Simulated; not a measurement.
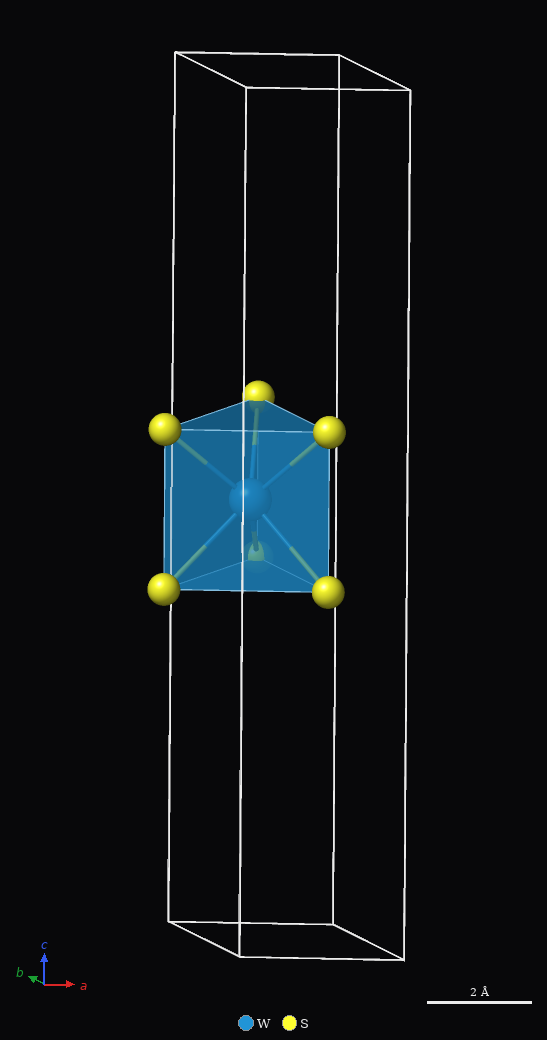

Structure drawing (polyhedral), viewed from the side at a slight tilt. Lines trace the edges of the simulation cell. Some neighbours outside the box are added.

WS₂, a = 3.18 Å, b = 3.19 Å, c = 16.97 Å, α = 85.35°, β = 90.00°, γ = 119.97°.

Calculation details: DFT r2SCAN, scalar-relativistic, plane waves, PAW; a cutoff energy of 500 eV, Brillouin-zone sampling on a 12×12×2 mesh, Gaussian smearing of 0.05 eV, no spin polarisation.

What is the band gap, if any?

Answer. A semiconductor at this level, with a gap of 1.78 eV on the k-mesh (the true edges may lie between mesh points, so the gap can be somewhat smaller).

The cell started as a structure listed in the Materials Project. The cell was then strained or its atoms displaced on purpose. It went into a calculation with the program.

At this level of theory the cell isn't at rest (force components up to 1.7 eV/Å), so its distances can differ from those at equilibrium, the more so the softer the solid.

Run time: the r2SCAN single point behind this (3 atoms in its input) needed 2.7 min of wall time on one thread of AMD EPYC (Zen 3), with a peak memory of 0.73 GiB. The host was shared, and the program was a development build.
